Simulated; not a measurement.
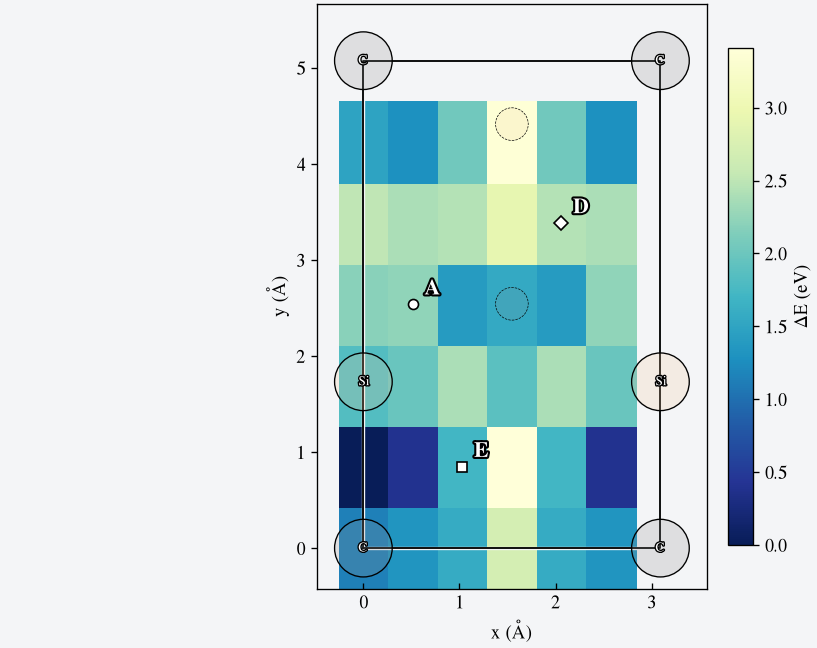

N on a SiC(100) slab cut from the P6_3mc phase, its upper half relaxed before the scan (8 atoms of substrate and one adsorbate in a 1 × 1 cell). N is moved over the surface cell; relaxed at each place: the height of the adsorbate's atoms; substrate rigid; the origin of the map has the adsorbate above C8. Places are given modulo a cell vector. The map is drawn in real space over the plane of the surface. The grid has 6 × 6 points; 24 points were computed and 12 follow by symmetry. All energies are given in eV relative to the lowest grid point. Energies and slopes of some neighbouring points disagree (a jump in structure or state, or too coarse a mesh). The magnetic moment jumps between some neighbouring points. With one adsorbate in each 1 × 1 cell, its nearest image is 3.1 Å away, so neighbouring adsorbates interact. Method: DFT PBE, scalar-relativistic, plane waves, PAW. Settings: cutoff 420 eV, k-mesh 9×5×1, gaussian smearing 0.05 eV, spin-polarised.

The picture shows one coloured cell a grid point, labelled circles for the atoms of the top layer and small ones for the second layer, the outline of one cell of the plane, lettered points.

Rank the lettered points by energy, lowest first.

Answer. E (1.71 eV), A (2.23 eV), D (2.45 eV).

PAW datasets: the set soft_1.

Run time: the run behind this (9 atoms in its input) took 24 min of wall time on 2 threads of Intel Xeon 6975P-C (Granite Rapids). Command: `dft run input.yaml --threads 2 --pin off --max-ram 6144MiB --backend cpu --events-out ev --progress --plain --runs-dir out`. The host was shared, so the time is rough. The program was a development build.
